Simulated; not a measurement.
Read the following structure.

```
In P
1.0
     5.96007    0.00000    0.00000
     0.00000    5.96007    0.00000
     0.00000    0.00000    5.96007
In P
4 4
Direct
  0.00000 0.00000 0.00000
  0.00000 0.50000 0.50000
  0.50000 0.00000 0.50000
  0.50000 0.50000 0.00000
  0.25000 0.75000 0.25000
  0.25000 0.25000 0.75000
  0.75000 0.75000 0.75000
  0.75000 0.25000 0.25000
```

> Characterise the structure given above.

The solid is InP. The lattice is face-centred cubic and the space group F-43m (No. 216). It belongs to the family called zinc blende (sphalerite type). Atoms per cell: 8 (4 In, 4 P). The polyhedra are InP4 tetrahedra; they share corners. Each In atom has four P in a tetrahedral arrangement at 2.58 Å around it. Around each P lie four In in a tetrahedral arrangement at 2.58 Å. The bonds build a three-dimensional framework.

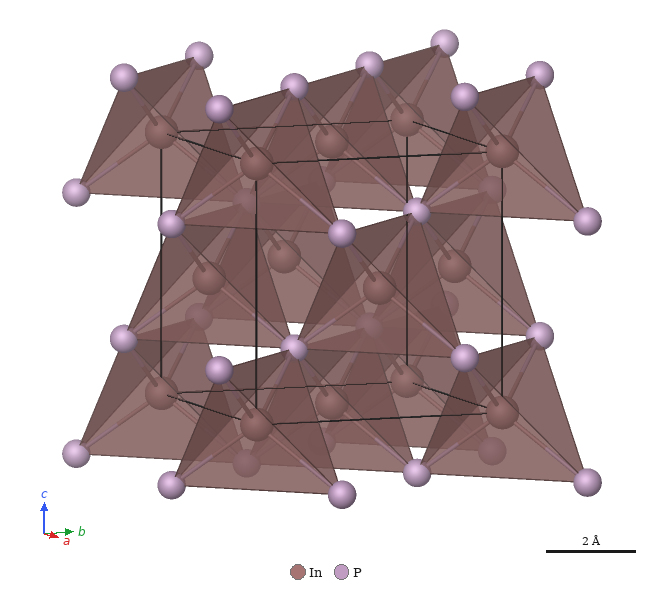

The figure gives a polyhedral picture of the atoms, viewed slightly off an axis. The frame is the conventional unit cell; atoms at its boundary are shown with their periodic copies. Some atoms of the next cells are drawn as well.

The structure was taken from a structure as deposited in the Crystallography Open Database. Earlier steps of the study, as a rule a relaxation of our own, may have changed the cell and positions, so they can lie some per cent off the listed ones. It was the input of a calculation with the program.

Time and hardware: the PBE phonon run behind this needed 48 s of wall time on 2 threads of Intel Xeon at 2.7 GHz, with a peak memory of 0.7 GiB. Command: `dft run input.yaml --threads 2 --pin off --max-ram 5120MiB --backend cpu --events-out ev --progress --plain --runs-dir out`. The host was shared, so the time is rough. The program was a development build.
